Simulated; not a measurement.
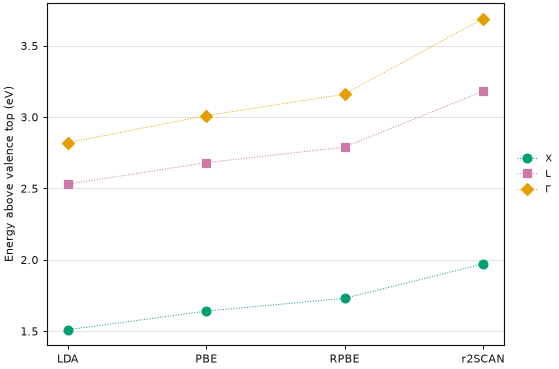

Lowest conduction level at each named k point, counted from the valence-band top at Γ, by several methods on one cell of zincblende AlP, space group F-43m (No. 216), 2 atoms in the primitive cell, volume scaled by a factor 1.04; cubic a = 5.523 Å. All runs are without spin-orbit coupling and carry no moments.

```
method  program  X (eV)  L (eV)  Γ (eV)
   LDA  unnamed    1.51    2.53    2.82
   PBE  unnamed    1.64    2.68    3.01
  RPBE  unnamed    1.73    2.79    3.16
r2SCAN  unnamed    1.97    3.18    3.69
```

> One method is left out: PBE0. Predict its row. It was run as: PBE0, built-in PAW, 6×6×6 k mesh, 420 eV cutoff, Fermi-Dirac smearing of 0.05 eV.

Exact exchange opens the gap over the semilocal values shown, the highest of which is 1.97 eV (r2SCAN) at X. PBE0 gives 3.01 eV at X, 4.21 eV at L and 4.61 eV at Γ, which is +1.37 eV from PBE at X.

> Does PBE0 shift these levels rigidly from PBE?

The shifts are +1.37 eV at X, +1.53 eV at L and +1.60 eV at Γ: a spread of 0.23 eV on a mean of 1.50 eV, so one shift describes them only roughly.

> How do the methods rank at X?

From low to high: LDA 1.51, PBE 1.64, RPBE 1.73, r2SCAN 1.97, PBE0 3.01 eV.

Settings. LDA: built-in PAW, 8×8×8 k mesh, 420 eV cutoff, Fermi-Dirac smearing of 0.05 eV. PBE: PBE with D3(BJ)-ATM dispersion, JTH PAW, 8×8×8 k mesh, 840 eV cutoff, fixed occupations. RPBE: RPBE with D3(BJ) dispersion, built-in PAW, 8×8×8 k mesh, 420 eV cutoff, cold smearing of 0.05 eV. r2SCAN: built-in PAW, 8×8×8 k mesh, 500 eV cutoff, Fermi-Dirac smearing of 0.05 eV.

These are five of the 9 methods that were run on this cell. LDA, RPBE, r2SCAN and PBE0: the PAW data sets were made with another functional. LDA, GGA and most meta-GGA functionals understate gaps. PBE0: the k mesh is thin for exact exchange.

Timing: 5 timed runs behind this (inputs of 2 atoms) took 0.89 to 11 s of wall time each (median 2.2 s), on 1 to 2 threads of various AMD EPYC, Arm Neoverse and Intel Xeon processors, plus one NVIDIA H100 GPU for one of the runs. For example: LDA single point, 0.89 s on one thread; RPBE+D3(BJ) single point, 1.2 s on one thread; r2SCAN single point, 2.2 s on 2 threads; PBE0 single point, 11 s on one NVIDIA H100 GPU, with 2 threads. The times give a sense of scale, and aren't a controlled comparison. The hosts were shared with other jobs. The program was a development build.
